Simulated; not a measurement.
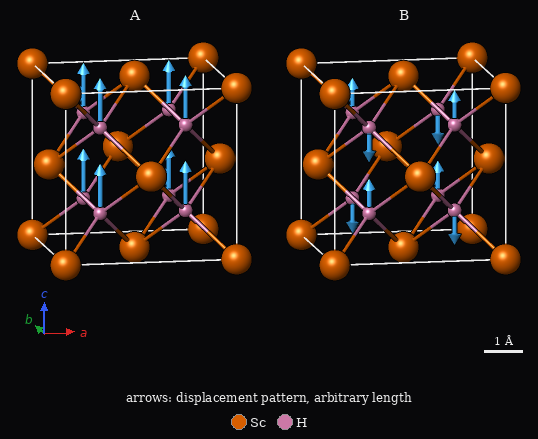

Modes of a crystal of ScH2, space group Fm-3m (No. 225), at the zone centre (one member of each degenerate set). The blue arrows are the displacements of the atoms (eigenvector over the root of the mass), of arbitrary overall length and sign. The picture is a ball-and-stick view of the conventional cell (4 times the calculation's cell), seen slightly off an axis. Lengths and directions refer to the drawn axes.

Theory: DFT LDA, scalar-relativistic, plane waves, PAW.

The frequencies depend somewhat on the k-mesh and the smearing.

Q: Which are infrared-active and which Raman-active?

A: A is T₁u, infrared-active by symmetry (1048 cm⁻¹). B is T₂g, Raman-active by symmetry (1228 cm⁻¹). The crystal has a centre of inversion, so no mode is both. In a metal the free carriers screen the infrared response.

The LDA phonon run behind this needed 27 s of wall time on one thread (processor not recorded). The program was a development build.
